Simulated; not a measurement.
System: BAs, space group F-43m (No. 216).

Starting cell:
```yaml
crystal:
  lattice:
    - [0.00000, 2.34350, 2.34350]
    - [2.34350, 0.00000, 2.34350]
    - [2.34350, 2.34350, 0.00000]
  atoms:
    - { symbol: B, position: [0.00000, 0.00000, 0.00000] }
    - { symbol: As, position: [0.75000, 0.75000, 0.75000] }
```

Calculation: proper piezoelectric stress tensor of an insulator from Berry phases at small strains, Voigt columns xx yy zz yz xz xy, Cartesian axes of the cell vectors; plane waves with PAW datasets, Γ-centred k mesh. Level: PBEsol, no spin polarisation.

- wave cutoff: 420 eV
- k mesh: 10×10×10
- occupations: fixed
- pressure: 8 GPa
- ions: relaxed
- strain amplitude: 0.002

What does the calculation give for the piezoelectric tensor e in Voigt notation?

The largest components, equal in size at 0.174 C/m², are e14, e25 and e36. Three components exceed 1 % of the largest: e14 = 0.174, e25 = 0.174, e36 = 0.174 C/m².

```
      xx     yy     zz     yz     xz     xy
x  0.000  0.000  0.000  0.174  0.000  0.000
y  0.000  0.000  0.000  0.000  0.174  0.000
z  0.000  0.000  0.000  0.000  0.000  0.174
```

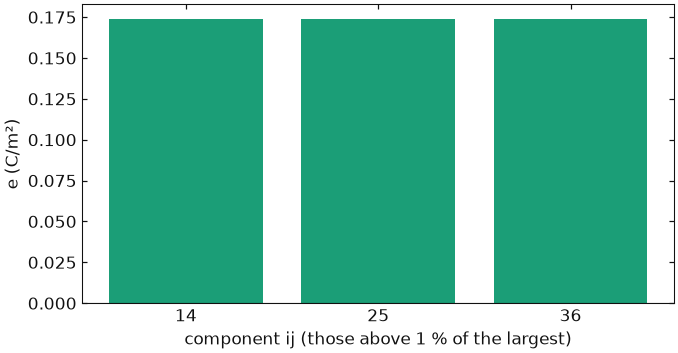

Note: a crossing between the sampled k points may be missed.

Cost: the PBEsol elastic-constant run behind this (2 atoms in its input) took 35 s on one thread of Intel Xeon 6975P-C (Granite Rapids), with a peak memory of 0.48 GiB. Command: `dft run input.yaml --threads 1 --pin off --max-ram 3072MiB --backend cpu --events-out ev --progress --plain --runs-dir out`. The host was shared with other jobs. The program was a development build.
